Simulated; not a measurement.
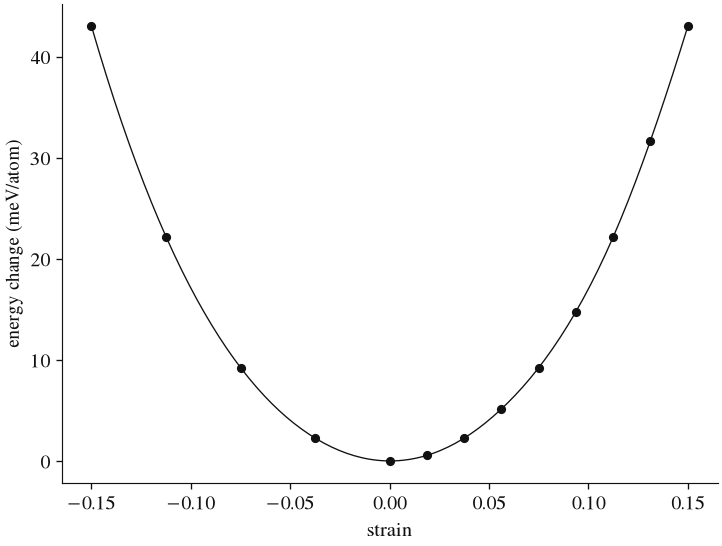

The figure shows the energy change against strain.

How it was computed, with an electronic-structure code: homogeneous strain of a crystal along one Voigt pattern with engineering shear, fractional coordinates fixed, by plane-wave density functional theory with PAW datasets, free energies less that of the undisturbed cell; scalar-relativistic. Level: PBE, no spin polarisation.

Question: For which of these solids was it computed?
A. TiAl, P4/mmm (No. 123), 16.3 Å³/atom, strain pattern [1, -1, 0, 0, 0, 0]
B. Al, Fm-3m (No. 225), 16.6 Å³/atom, strain pattern [0, 0, 0, 0, 1, 0]
C. TaN, Fm-3m (No. 225), 10.3 Å³/atom, strain pattern [0, 1, 0, 0, 0, 0]

Answer: B, Al: energy change from 0.00 meV/atom to 43.00 meV/atom. The others give: TaN, energy change from −8.59 meV/atom to 30.71 meV/atom; TiAl, energy change from 0 meV/atom to 142 meV/atom.

For Al, limits of the calculation: reference crystal is not relaxed.

For TaN, limits of the calculation: reference crystal is not relaxed.

For TiAl, limits of the calculation: reference crystal is not relaxed.

Time and hardware: 28 of the runs behind this (PBE single point) took 1.5 to 17 s of wall time each (median 8.4 s), on one thread of various Arm Neoverse and Intel Xeon processors. The hosts were shared, so the times are rough. The program was a development build.
